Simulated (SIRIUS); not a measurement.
System: CdCl₂, space group R-3m, 3 atoms in the primitive cell. The cell is scaled at fixed shape and fractional positions. At 24.90 Å³/atom, a = 3.850 Å, c = 17.460 Å (hexagonal axes). Computed with SIRIUS 7.12.0: PBEsol, all-electron FP-LAPW, no spin polarisation, no spin-orbit coupling, 8×8×8 k mesh, Fermi-Dirac smearing of 0.05 eV.

At 24.90 Å³/atom the lowest conduction levels at the points plotted lie 3.27 eV (Γ), 4.27 eV (F), 4.43 eV (Z) and 4.84 eV (L) above the valence top at F.

### How does each level move from 23.41 Å³/atom to 26.40 Å³/atom?

Γ falls by 0.43 eV, F falls by 0.29 eV, Z falls by 0.63 eV and L falls by 0.51 eV. Straight lines against ln V have slopes of −3.6 eV at Γ, −2.4 eV at F, −5.2 eV at Z and −4.2 eV at L. The lowest is the one at Γ, over the whole range, so among these points the gap stays indirect.

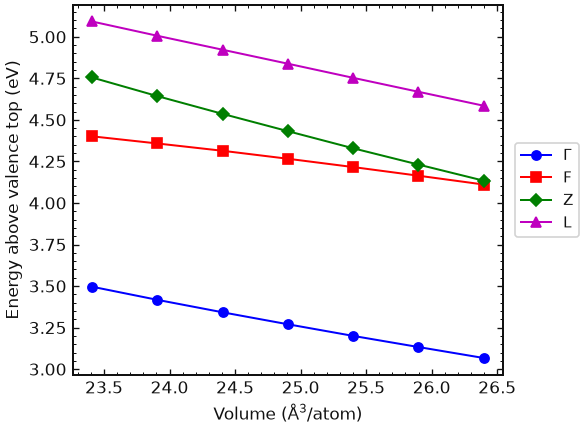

Lowest conduction level at each named k point, counted from the valence-band top at F. In reduced coordinates of the cell that was run, F is (0.5, 0.5, 0), Z is (0.5, 0.5, 0.5) and L is (0.5, 0, 0).

```csv
volume,Γ (eV),F (eV),Z (eV),L (eV)
23.41 Å³/atom,3.50,4.40,4.75,5.09
23.91 Å³/atom,3.42,4.36,4.64,5.01
24.41 Å³/atom,3.34,4.31,4.54,4.92
24.90 Å³/atom,3.27,4.27,4.43,4.84
25.40 Å³/atom,3.20,4.22,4.33,4.75
25.90 Å³/atom,3.13,4.16,4.23,4.67
26.40 Å³/atom,3.07,4.11,4.13,4.58
```

The cell's inner coordinates are idealised or old. LDA, GGA and most meta-GGA functionals understate gaps.

Wall time of the runs with 3 atoms in the input: PBEsol equation of state (6 runs), 2.6 to 2.9 min each; PBEsol single point, 3 min. They ran on one thread of Intel Xeon Platinum 8259CL (Skylake/Cascade Lake). Each time covers all that its run computed. The hosts were shared, so the times are rough.
